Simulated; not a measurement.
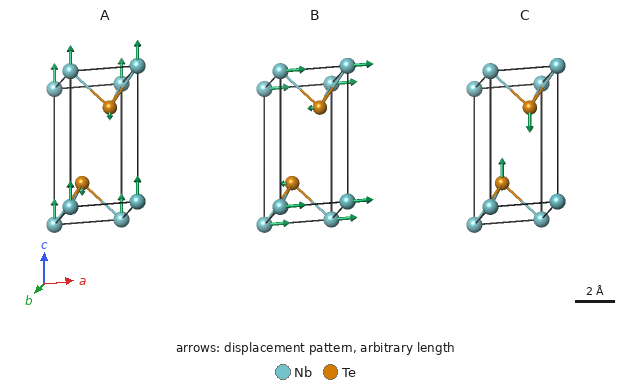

Modes of a crystal of NbTe2, space group P-3m1 (No. 164), at the zone centre (one member of each degenerate set). Displacements are drawn as green arrows; their common scale and sign are arbitrary. A ball-and-stick model of the cell of the calculation, seen from a free direction.

All numbers below come from DFT PBE, scalar-relativistic, plane waves, PAW.

The frequencies depend somewhat on the k-mesh and the smearing.

Q: Which are infrared-active and which Raman-active?

A: A is A₂u, infrared-active by symmetry (252 cm⁻¹). B is E_u, infrared-active by symmetry (154 cm⁻¹). C is A₁g, Raman-active by symmetry (149 cm⁻¹). The crystal has a centre of inversion, so no mode is both. In a metal the free carriers screen the infrared response.

The PBE phonon run behind this took 4.8 min on one thread of AMD EPYC 9R45 (Zen 5), with a peak memory of 1.8 GiB. The host was shared with other jobs. The program was a development build.
